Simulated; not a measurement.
Convergence test: the plane-wave cutoff (density cutoff scaled with it) is varied and all else is held.
SnO (Cmc2_1, 8 atoms in the cell); DFT PBE, scalar-relativistic, plane waves, PAW; 10×10×4 k-mesh, Gaussian smearing of 0.1 eV.
ΔE is the free energy less its value at the largest setting, 850 eV.
Dashed lines or grey bands mark the tolerance: 1 meV/atom, 0.005 eV/Å and 0.1 GPa.
On logarithmic panels, open markers lie below the reference value and filled ones above.
The pressure holds the program's Pulay correction for the finite basis; without it, low cutoffs would be much further off.
The atoms sit off their equilibrium sites.
Values: 150 eV, 200 eV, 250 eV, 300 eV, 350 eV, 380 eV, 420 eV, 460 eV, 520 eV, 600 eV, 700 eV and 850 eV.

> How do the results converge (to 1 meV/atom, 0.005 eV/Å and 0.1 GPa)?

The free energy is within 1 meV/atom of the largest setting's value from 520 eV on. It is off by 30000 meV/atom at 150 eV, 49 meV/atom at 350 eV and 1.4 meV/atom at 460 eV (always above it). The largest force is within 0.005 eV/Å of the largest setting's value from 380 eV on. The agreement at 300 eV is by chance. It is off by 0.97 eV/Å at 150 eV, 1.2 eV/Å at 200 eV, 0.081 eV/Å at 250 eV and 0.0081 eV/Å at 350 eV. The pressure is within 0.1 GPa of the largest setting's value from 350 eV on. It is off by 1.1 GPa at 150 eV, 5.1 GPa at 200 eV, 0.62 GPa at 250 eV and 0.32 GPa at 300 eV. The smaller bases give higher energies, which fall towards the limit as the basis grows.

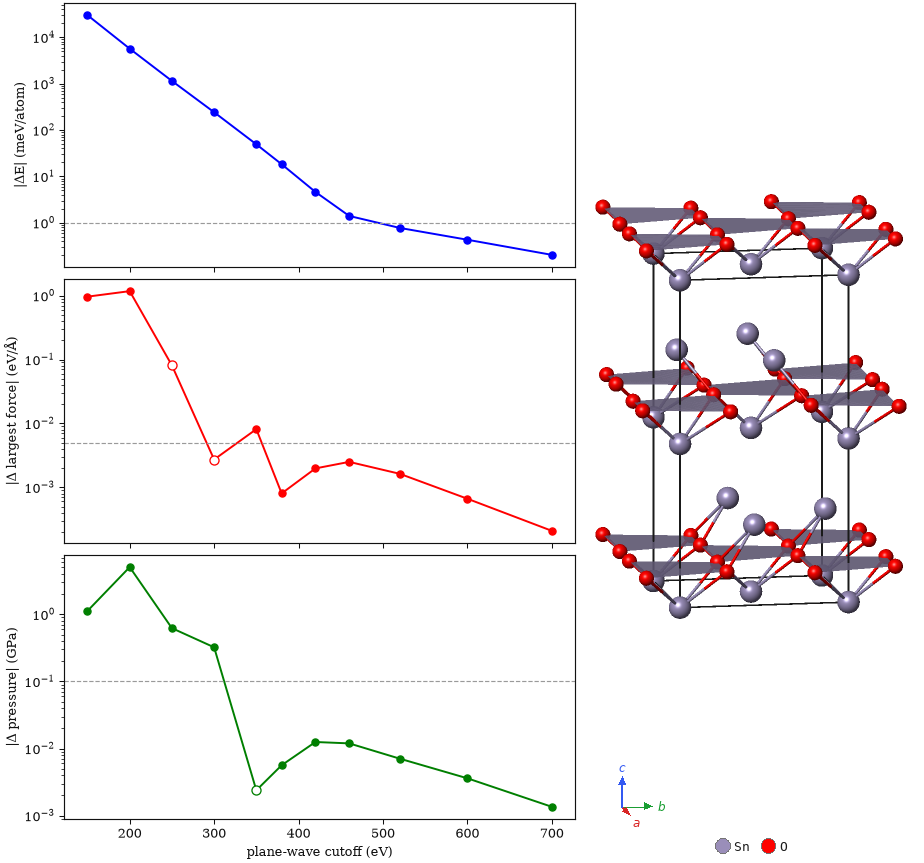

Beside the plot: the structure in its conventional cell.

Time and hardware: 12 timed runs behind this (PBE single point; inputs of 8 atoms) needed 15 s to 1.8 min of wall time each (median 45 s), on 2 threads of Intel Xeon at 2.5 GHz (Skylake/Cascade Lake) or Intel Xeon at 2.7 GHz. Launch command: `dft run input.yaml --threads 2 --pin off --max-ram 5120MiB --backend cpu --events-out ev --progress --plain --runs-dir out`. The hosts were shared with other jobs. The program was a development build.
